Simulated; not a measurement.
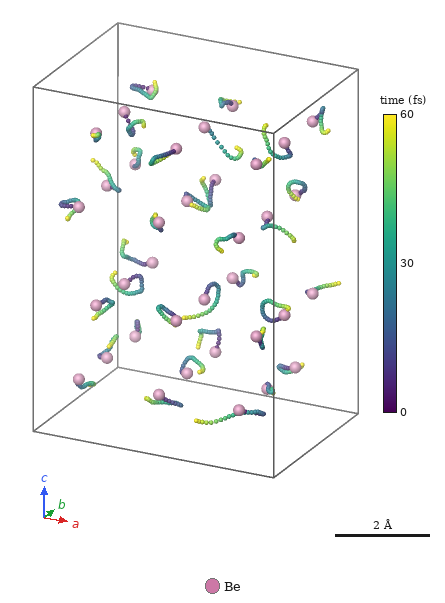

Molecular dynamics of a 36-atom cell of Be (set up in P6_3/mmc), 60 fs long. The cell was cut from the crystal with space group P6_3/mmc. Dots mark each atom's position at evenly spaced times, coloured by time; spheres stand at the starting positions. Seen slightly off an axis in the simulation cell.

These are results of an electronic-structure code, DFT PBEsol, scalar-relativistic, plane waves, PAW, not measurements. Settings: plane-wave cutoff 420 eV; k-point mesh 2 × 2 × 2; Fermi-Dirac smearing 0.3 eV; volume 1.1 times that of the reference cell; Langevin thermostat (NVT); set temperature 3500 K; time step 0.75 fs; friction 0.02 per fs.

Input
```yaml
crystal:
  lattice:
    - [7.181263, 0.0, 0.0]
    - [-3.590632, 6.219156, 0.0]
    - [0.0, 0.0, 7.484237]
  atoms:
    - { symbol: Be, position: [0.1111111, 0.2222222, 0.125] }
    - { symbol: Be, position: [0.2222222, 0.1111111, 0.375] }
    - { symbol: Be, position: [0.1111111, 0.2222222, 0.625] }
    - { symbol: Be, position: [0.2222222, 0.1111111, 0.875] }
    - { symbol: Be, position: [0.1111111, 0.5555556, 0.125] }
    - { symbol: Be, position: [0.2222222, 0.4444444, 0.375] }
    - { symbol: Be, position: [0.1111111, 0.5555556, 0.625] }
    - { symbol: Be, position: [0.2222222, 0.4444444, 0.875] }
    - { symbol: Be, position: [0.1111111, 0.8888889, 0.125] }
    - { symbol: Be, position: [0.2222222, 0.7777778, 0.375] }
    - { symbol: Be, position: [0.1111111, 0.8888889, 0.625] }
    - { symbol: Be, position: [0.2222222, 0.7777778, 0.875] }
    - { symbol: Be, position: [0.4444444, 0.2222222, 0.125] }
    - { symbol: Be, position: [0.5555556, 0.1111111, 0.375] }
    - { symbol: Be, position: [0.4444444, 0.2222222, 0.625] }
    - { symbol: Be, position: [0.5555556, 0.1111111, 0.875] }
    - { symbol: Be, position: [0.4444444, 0.5555556, 0.125] }
    - { symbol: Be, position: [0.5555556, 0.4444444, 0.375] }
    - { symbol: Be, position: [0.4444444, 0.5555556, 0.625] }
    - { symbol: Be, position: [0.5555556, 0.4444444, 0.875] }
    - { symbol: Be, position: [0.4444444, 0.8888889, 0.125] }
    - { symbol: Be, position: [0.5555556, 0.7777778, 0.375] }
    - { symbol: Be, position: [0.4444444, 0.8888889, 0.625] }
    - { symbol: Be, position: [0.5555556, 0.7777778, 0.875] }
    - { symbol: Be, position: [0.7777778, 0.2222222, 0.125] }
    - { symbol: Be, position: [0.8888889, 0.1111111, 0.375] }
    - { symbol: Be, position: [0.7777778, 0.2222222, 0.625] }
    - { symbol: Be, position: [0.8888889, 0.1111111, 0.875] }
    - { symbol: Be, position: [0.7777778, 0.5555556, 0.125] }
    - { symbol: Be, position: [0.8888889, 0.4444444, 0.375] }
    - { symbol: Be, position: [0.7777778, 0.5555556, 0.625] }
    - { symbol: Be, position: [0.8888889, 0.4444444, 0.875] }
    - { symbol: Be, position: [0.7777778, 0.8888889, 0.125] }
    - { symbol: Be, position: [0.8888889, 0.7777778, 0.375] }
    - { symbol: Be, position: [0.7777778, 0.8888889, 0.625] }
    - { symbol: Be, position: [0.8888889, 0.7777778, 0.875] }
basis:
  ecutwfc: 420.0
kpoints:
  mp_grid: { grid: [2, 2, 2] }
hamiltonian:
  xc: pbesol
scf:
  occupations: { method: fermi_dirac, width: 0.3 }
  lower_state_search: "off"
md:
  timestep: 0.75
  n_steps: 80
  ensemble: nvt_langevin
  temperature: 3500.0
  initial_velocities: maxwell_boltzmann
  seed: 603571
  friction: 0.02
```

Command:
```bash
dft run input.yaml --threads 1 --pin off --max-ram 3072MiB --backend cpu --events-out ev --progress --plain --runs-dir out
```

### Describe the motion.

Root-mean-square distances from the starting positions over the second half, with the common drift of all atoms taken out: Be 0.47 Å. The run lasts only 60 fs, too short to tell vibration from diffusion. The mean temperature in the second half is 2494 K (standard deviation 276 K). The potential energy in the second half lies on average 364 meV per atom above the first frame.

Limits of the set-up: the k-point mesh may be coarse for a cell with partly filled bands.

Cost: 12 min on 1 thread of Arm Neoverse V1, with other jobs on the host, peak memory 0.74 GiB.
